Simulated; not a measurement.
## SnO₂: 6 runs along one coordinate

System: SnO₂ (C222₁, 6 atoms in the cell).
Method: DFT PBE+D3(BJ), scalar-relativistic, plane waves, PAW, no spin polarisation.

The 6 runs differ only in the geometry, by a shift of atoms along one path in a fixed cell. The shift s is measured from run 4: O6 moves along the Cartesian direction (−1.00, 0.00, 0.00), and Sn1, Sn2, O3, O4 and O5 with it in fixed proportion. The structure derives from a Materials Project entry.

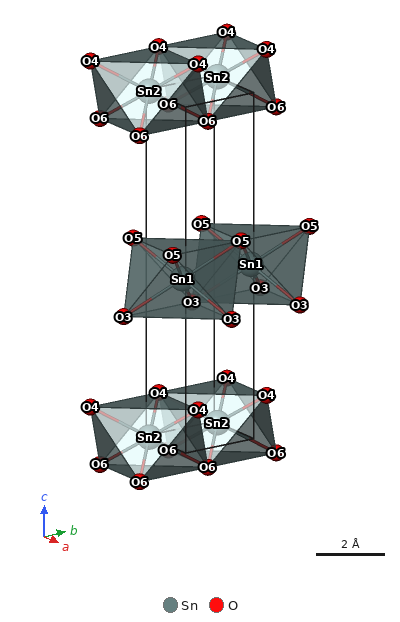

Figure 1. The structure of run 4 (polyhedral view of the cell of the calculation, seen slightly off an axis; polyhedra are completed across the faces of the cell; atoms are numbered from 1 in the order of the input).

**Input of run 4**
```yaml
crystal:
  lattice:
    - [3.2378326028, 0.0, 0.0]
    - [-1.6189163014, 2.8040452872, 0.0]
    - [0.0, 0.0, 10.4188273583]
  atoms:
    - { symbol: Sn, position: [-0.0779839477, 0.0, 0.5] }
    - { symbol: Sn, position: [0.0779839477, 0.0, 0.0] }
    - { symbol: O, position: [0.5876925777, 0.3333333333, 0.4017901351] }
    - { symbol: O, position: [0.7456407556, 0.3333333333, 0.0982098649] }
    - { symbol: O, position: [0.2543592444, 0.6666666667, 0.5982098649] }
    - { symbol: O, position: [0.4123074223, 0.6666666667, 0.9017901351] }
basis:
  ecutwfc: 520.0
kpoints:
  mp_grid: { grid: [12, 12, 4] }
hamiltonian:
  xc: pbe
  dispersion: d3bj
scf:
  occupations: { method: gaussian, width: 0.05 }
output:
  forces: true
  stress: true
  eigenvalues: true
```

Command:
```bash
dft run input.yaml --threads 2 --pin off --max-ram 4096MiB --backend cpu --events-out ev --progress --plain --runs-dir out
```

Run 3 differs from it as follows:
```diff
-    - { symbol: Sn, position: [-0.0779839477, 0.0, 0.5] }
-    - { symbol: Sn, position: [0.0779839477, 0.0, 0.0] }
-    - { symbol: O, position: [0.5876925777, 0.3333333333, 0.4017901351] }
-    - { symbol: O, position: [0.7456407556, 0.3333333333, 0.0982098649] }
-    - { symbol: O, position: [0.2543592444, 0.6666666667, 0.5982098649] }
-    - { symbol: O, position: [0.4123074223, 0.6666666667, 0.9017901351] }
+    - { symbol: Sn, position: [-0.1169759215, 0.0, 0.5] }
+    - { symbol: Sn, position: [0.1169759215, 0.0, 0.0] }
+    - { symbol: O, position: [0.5482055332, 0.3333333333, 0.4017901351] }
+    - { symbol: O, position: [0.7851278001, 0.3333333333, 0.0982098649] }
+    - { symbol: O, position: [0.2148721999, 0.6666666667, 0.5982098649] }
+    - { symbol: O, position: [0.4517944668, 0.6666666667, 0.9017901351] }
```

**Results, with one run withheld**

| run | shift s of O6 (Å) | free energy per atom, from the lowest run given (meV) | pressure (GPa) | gap on the mesh (eV) | force along the path (eV/Å) |
| --- | --- | --- | --- | --- | --- |
| 1 | −0.3836 | 0.00 | −3.39 | 2.05 | −0.068 |
| 2 | −0.2557 | 1.87 | −3.35 | 2.02 | −0.104 |
| 3 | −0.1279 | ? | ? | ? | ? |
| 4 | 0.0000 | 6.53 | −3.24 | 1.96 | −0.096 |
| 5 | 0.1279 | 8.18 | −3.20 | 1.95 | −0.055 |
| 6 | 0.2557 | 8.78 | −3.18 | 1.94 | 0.000 |

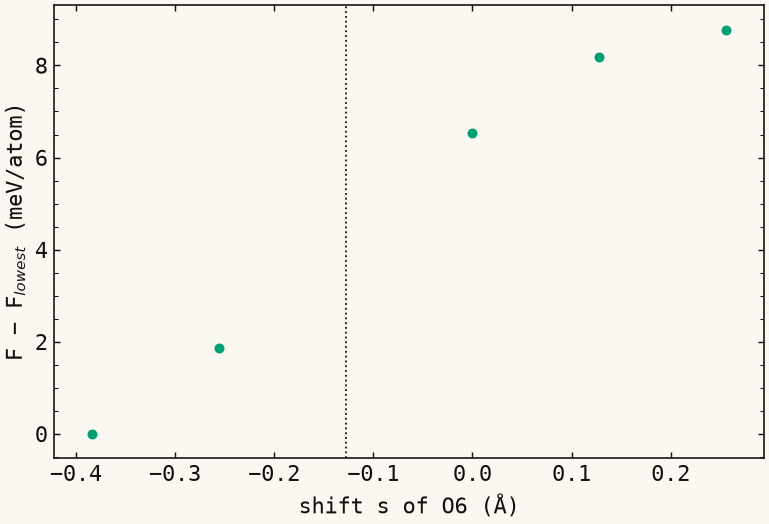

Figure 2. Free energy per atom of the runs given; the dotted line marks run 3.

Estimate the energy of run 3 from the others.

A cubic polynomial in the coordinate, fitted to the 5 runs given, misses them by at most 0.02 meV per atom. With x = s + 0.0511, it reads F = 5.6384 + 17.745 x − 11.639 x² − 42.012 x³ (meV per atom). At run 3 it gives 4.23 meV per atom, and the run itself gives 4.24. The slope of the fit gives a force −dF/ds of −0.113 eV/Å along the path (summed over the atoms that move), and the printed forces give −0.114 eV/Å. The fit has no minimum inside this range. The gap on the mesh goes, without turning, from 2.05 eV in run 1 to 1.94 eV in run 6; run 3 has 1.99 eV. These are gaps of this functional on this mesh, which can miss the band edges; they aren't the measured gap.

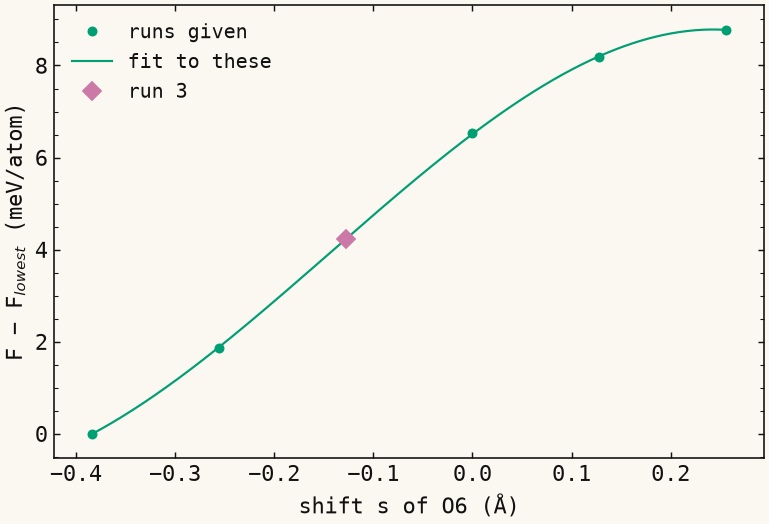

Figure 3. The fit and the withheld run.

**Output, shortened to warnings, some set-up lines, iterations and results (run 3)**
```
Basis set: ecut = 520 eV, 2499 PW (Γ), exchange–correlation on 50×50×160 points (8 copies of the dense FFT grid, shifted against one another)
Symmetry: 4 space group operations
k-points: 129 of 576 (time reversal used)
Initial density: superposition of atomic densities (neutral atoms: chi_scale 0, normalization atom), corrected by the library's trained network
[...]
SCF iter   1: F=—  HF=-14318.009728 eV  |F-HF|=—  |Δ(HF+E_count)|=         —  Δρ=1.96e-3  dr2=1.67e-3  ethr=1.77e-3  ⟨swp⟩=6.4  Hψ=18539  notcnv=0
SCF iter   2: F=—  HF=-14318.011422 eV  |F-HF|=—  |Δ(HF+E_count)|=   1.69e-3  Δρ=1.01e-3  dr2=4.07e-4  ethr=3.20e-6  ⟨swp⟩=2.1  Hψ=8481  notcnv=0  defer=6
SCF iter   3: F=—  HF=-14318.011830 eV  |F-HF|=—  |Δ(HF+E_count)|=   4.08e-4  Δρ=2.99e-4  dr2=9.45e-5  ethr=7.83e-7  ⟨swp⟩=2.4  Hψ=6139  notcnv=0  defer=2
SCF iter   4: F=—  HF=-14318.011811 eV  |F-HF|=—  |Δ(HF+E_count)|=   1.92e-5  Δρ=8.10e-5  dr2=6.42e-6  ethr=1.82e-7  ⟨swp⟩=2.3  Hψ=5964  notcnv=0  defer=2
SCF iter   5: F=—  HF=-14318.011815 eV  |F-HF|=—  |Δ(HF+E_count)|=   3.89e-6  Δρ=3.23e-5  dr2=7.37e-7  ethr=1.23e-8  ⟨swp⟩=2.0  Hψ=7199  notcnv=0  defer=2
SCF iter   6: F=—  HF=-14318.011815 eV  |F-HF|=—  |Δ(HF+E_count)|=   7.29e-7  Δρ=1.23e-5  dr2=1.34e-7  ethr=1.42e-9  ⟨swp⟩=2.0  Hψ=5467  notcnv=0  defer=2
SCF iter   7: F=-14318.011816 eV  HF=-14318.011816 eV  |F-HF|=4.22e-10  |Δ(HF+E_count)|=   2.00e-8  Δρ=3.02e-6  dr2=9.79e-9  ethr=1.92e-10  ⟨swp⟩=9.2  Hψ=17682  notcnv=0
SCF 1 converged in 7 iterations: F = -14318.011816 eV  dr2 = 9.79e-9
SCF converged after 7 iterations
Free energy (F): -14318.011816 eV
Harris-Foulkes:  -14318.011816 eV  (|F-HF|=4.22e-10)
Internal energy: -14318.011816 eV  (E = F + TS)
E sigma→0 (E₀):  -14318.011816 eV
Fermi energy:    5.994858 eV
--- Per-component energies (eV) ---
  E_band       = -323.860668
  E_kinetic    = 1073.087682
  E_local      = -4587.581242  (includes V_loc(G=0)·N_el)
  E_nonlocal   = 133.042647
  E_hartree    = 2251.449249
  E_xc         = -1053.547023
  E_vxc        = -561.652212  (∫ρ·V_xc dr)
  E_paw        = -8924.302942  (= ΣΔE_a)
  E_vpaw       = -883.662399  (= ΣTr[D̂ρ^β])
  E_aug_tail   = 0.003140  (compensation charges beyond the density's cutoff)
  E_ewald      = -3209.200800
  E_disp       = -0.962527  (pairwise vdW)
  E_smearing   = -0.000000  (= −TS)
  E_closure    = 0.000000  (closes the sum)
  Σ components = -14318.011816   (vs F -14318.011816, Δ=0.00e0)
--- Forces (eV/Å), atoms counted from 1 ---
  atom   1  Sn    -0.06369535     0.00000000     0.00000000
  atom   2  Sn     0.06369535    -0.00000000     0.00000000
  atom   3  O      0.00292408    -0.00368744     0.24050522
  atom   4  O     -0.00292408    -0.00368744    -0.24050522
  atom   5  O      0.00292408     0.00368744    -0.24050522
  atom   6  O     -0.00292408     0.00368744     0.24050522
  max |Σ_I F_I| component: 2.78e-17 eV/Å
--- Stress (GPa, compression-positive) ---
       -3.624354       0.000000       0.000000
        0.000000      -3.785747      -0.000000
        0.000000      -0.000000      -2.466558
  P = ⅓ Tr σ = -3.2922 GPa (-32.922 kbar)
```

Timing: 6 timed runs behind this (PBE+D3(BJ) single point; inputs of 6 atoms) took 6.4 to 27 s of wall time each (median 24 s), on 2 threads of Arm Neoverse V1. The hosts were shared, and the program was a development build.
